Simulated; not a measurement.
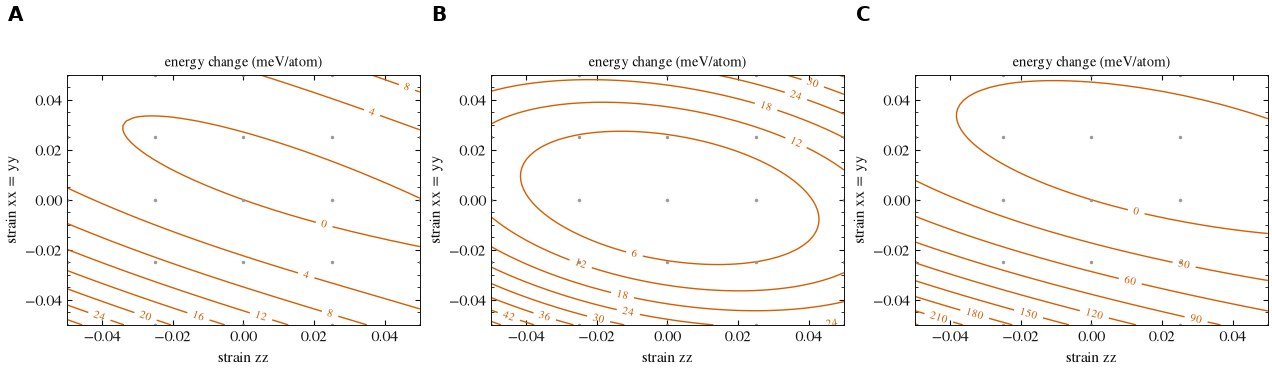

Each panel shows the map of the energy change over strain zz and strain xx = yy for one of these solids: K, Im-3m (No. 229), 71.8 Å³/atom; Li₂Se, Fm-3m (No. 225), 18.0 Å³/atom; Sb, R-3m (No. 166), 30.0 Å³/atom.

Method: biaxial strain in the xy plane and strain along z of a crystal, fractional coordinates fixed, by plane-wave density functional theory with PAW datasets, free energies less that of the undisturbed cell, pressure positive in compression. Level: PBE, no spin polarisation.

Which panel belongs to which solid?

Answer. A is K (energy change from −0.56 meV/atom to 29.56 meV/atom); B is Li₂Se (energy change from 0.00 meV/atom to 50.00 meV/atom); C is Sb (energy change from −13 meV/atom to 243 meV/atom).

For K, limits of the calculation: reference crystal is not relaxed.

For Li₂Se, limits of the calculation: reference crystal is not relaxed.

For Sb, limits of the calculation: reference crystal is not relaxed.

Run times: 75 of the runs behind this (PBE single point) took 1.5 to 15 s of wall time each (median 7.9 s), on one thread of various Arm Neoverse processors. The hosts were shared with other jobs. The program was a development build.
